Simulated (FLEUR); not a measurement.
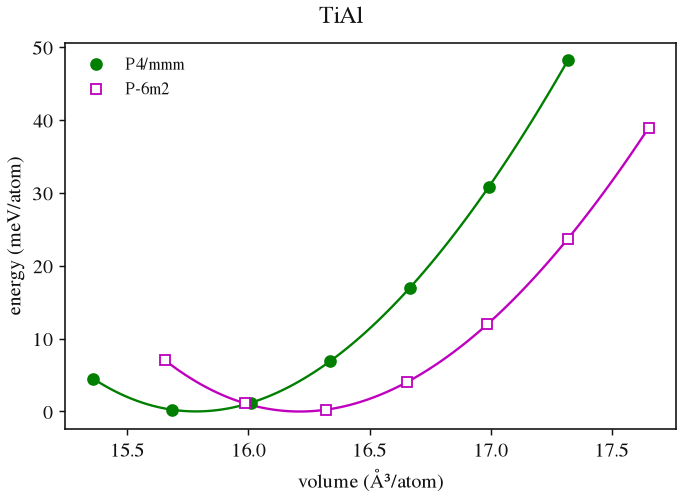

The plot gives the computed energy against volume, with one curve for each structure, for TiAl. Each energy curve has its own zero, so the curves don't rank the structures.

Method: all-electron LAPW DFT, no spin polarisation; energies at scaled volumes of the given cell, shape and fractions fixed, counted from the fit's minimum, third-order Birch-Murnaghan fit (FLEUR MaX-R8.1 (later development tree)). Level: PBEsol.

```tsv
setting	value
occupations	Fermi–Dirac
smearing width	0.05 eV
potentials	all electron
```

Settings that differ: P4/mmm: k mesh 9×9×7; P-6m2: k mesh 11×11×6.

### Order the curves by fitted equilibrium volume, smallest first.

P4/mmm 15.784, P-6m2 16.212 Å³/atom.

### Order the curves by fitted bulk modulus, smallest first.

P-6m2 111.7, P4/mmm 120.5 GPa.

Caveats: the atomic fractions, and in a volume scan the shape, are frozen while scaling, which makes layered, chain and framework solids too stiff.

The computed values:

P4/mmm:
```tsv
volume (Å³/atom)	energy (meV/atom)
15.36	4.52
15.68	0.24
16.01	1.21
16.34	6.92
16.67	16.92
16.99	30.81
17.32	48.18
```

P-6m2:
```tsv
volume (Å³/atom)	energy (meV/atom)
15.65	7.07
15.99	1.11
16.32	0.25
16.65	4.01
16.99	11.96
17.32	23.72
17.65	38.92
```
